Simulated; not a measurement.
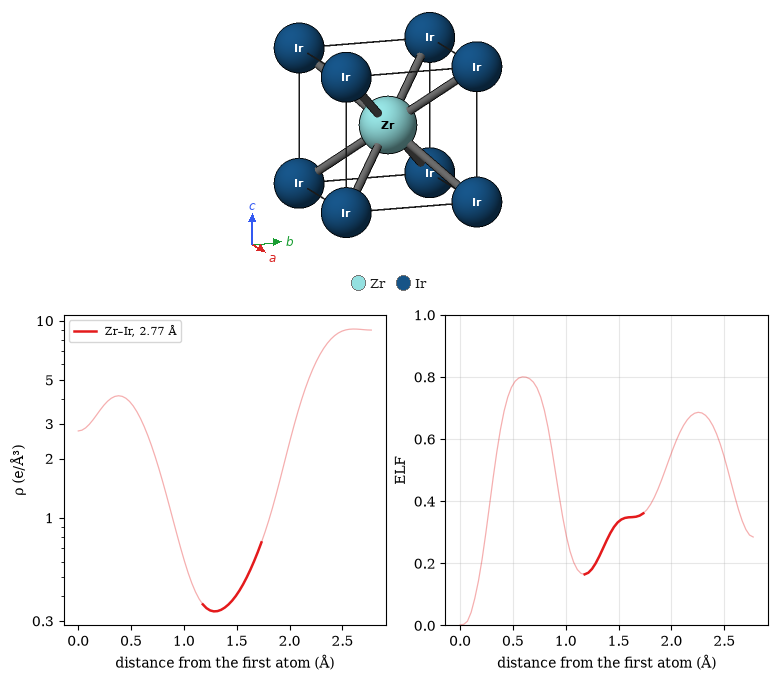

ZrIr. Valence charge density (pseudo) and ELF along straight lines between neighbouring atoms. Thin, pale parts lie inside the atomic spheres. The structure is drawn too.

Space group Pm-3m; changed on purpose from its base cell (volume × 0.91); computed pressure about 22 GPa in this cell; computed without spin polarisation.

Method: DFT PBE, scalar-relativistic, plane waves, PAW.

The density is the valence pseudo-density of a PAW calculation; it isn't the true density close to the nuclei.

Input file:

```
crystal:
  lattice:
    - [3.202235504, 0.0, 0.0]
    - [0.0, 3.202235504, 0.0]
    - [0.0, 0.0, 3.202235504]
  atoms:
    - { symbol: Zr, position: [0.5, 0.5, 0.5] }
    - { symbol: Ir, position: [0.0, 0.0, 0.0] }
basis:
  ecutwfc: 420
kpoints:
  mp_grid: { grid: [12, 12, 12] }
hamiltonian:
  xc: pbe
scf:
  occupations: { method: gaussian, width: 0.1 }
output:
  forces: true
  stress: true
  eigenvalues: true
  write_density: true
  write_potential: true
  elf: true
  volumetric_format: npy
```

Launched as:

```sh
dft run input.yaml --threads 1 --pin off --max-ram 2560MiB --backend cpu --events-out ev --progress --plain --runs-dir out
```

Below, planes, directions and counts refer to the conventional cell (a = 3.20 Å, b = 3.20 Å, c = 3.20 Å, α = 90.00°, β = 90.00°, γ = 90.00°).

### What can be read from the curves?

Zr–Ir (2.77 Å): ρ is about 0.35 e/Å³ halfway; the ELF is about 0.25 at the midpoint (no localised pair shows between them).

Time and hardware: the PBE single point behind this (2 atoms in its input) took 2.9 s (wall time) on one thread of Arm Neoverse V2. The host was shared, so the time is rough. The program was a development build.
